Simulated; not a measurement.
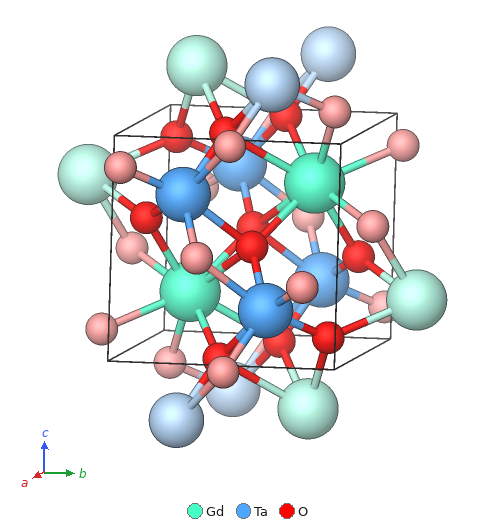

We look at a ball-and-stick model of the crystal slightly off an axis. The lines enclose the conventional unit cell; boundary atoms appear with their images. Bonded neighbours in the next cells are drawn too, in fainter colours. Cell: a = 5.25 Å, b = 5.58 Å, c = 5.39 Å, α = 90.00°, β = 96.64°, γ = 90.00°.

Starting structure: a structure as deposited in the Crystallography Open Database. The cell was then strained or its atoms displaced on purpose. It was run through an electronic-structure code as a DFT input.

Write a short crystallographic description.

Answer. The formula is GdTaO4. Space group: P2/c (No. 13). Lattice: primitive monoclinic. One cell contains 2 Gd, 2 Ta, 8 O, 12 atoms in all. The Gd atoms are each bonded to eight O at about 2.3 to 2.6 Å. The neighbours of Ta are six O at about 1.9 to 2.2 Å. O takes two kinds of site: 4g with two Gd and two Ta in a distorted tetrahedral arrangement (about 2.4 to 2.6 Å to Gd, 2.0 to 2.2 Å to Ta); 4g with two Gd and one Ta (about 2.3 to 2.4 Å to Gd, 1.9 Å to Ta). Not all metal-metal contacts are counted. The bonds build a three-dimensional framework.

Electronic-structure method: DFT PBE, scalar-relativistic, plane waves, PAW. Parameters: a cutoff energy of 420 eV, k-points about 0.20 Å⁻¹ apart, Gaussian smearing of 0.05 eV, collinear spins.

Which atoms carry magnetic moments in this run, and how do they order?

Answer. The state reached is ferromagnetic. Sizes: Gd 6.8 μB; net moment 14.0 μB in the run's cell of 12 atoms.

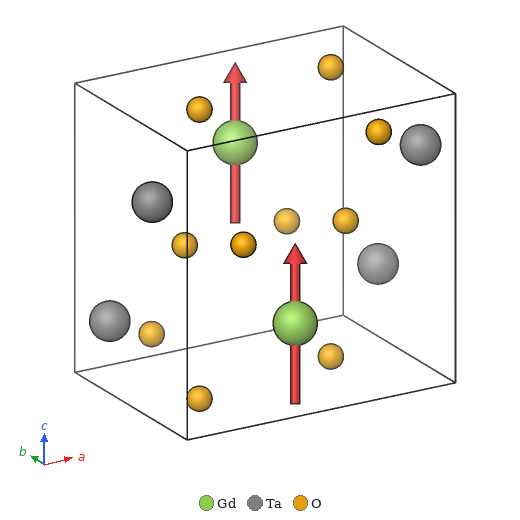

Site moments above 0.25 μB as arrows, small induced ones on non-metal atoms left out (red along the largest or up, blue against, purple across). The run's cell of 12 atoms is drawn, so axes and origin can differ from the first picture.

Predict the gap.

Answer. An insulator at this level, with a gap of 3.31 eV on the k-mesh.

Is the structure relaxed at this level of theory?

Answer. No. The largest force is 0.18 eV/Å, on O. The pressure is -2.2 GPa, so the cell would contract. The stress isn't hydrostatic: its largest component is 3.7 GPa in size.

The PBE single point behind this (12 atoms in its input) needed 49 s on 4 threads of Arm Neoverse V2, with a peak memory of 1.5 GiB. The command was `dft run input.yaml --threads 4 --pin off --max-ram 8192MiB --backend cpu --events-out ev --progress --plain --runs-dir out`. The host was shared, so the time is rough. The program was a development build.
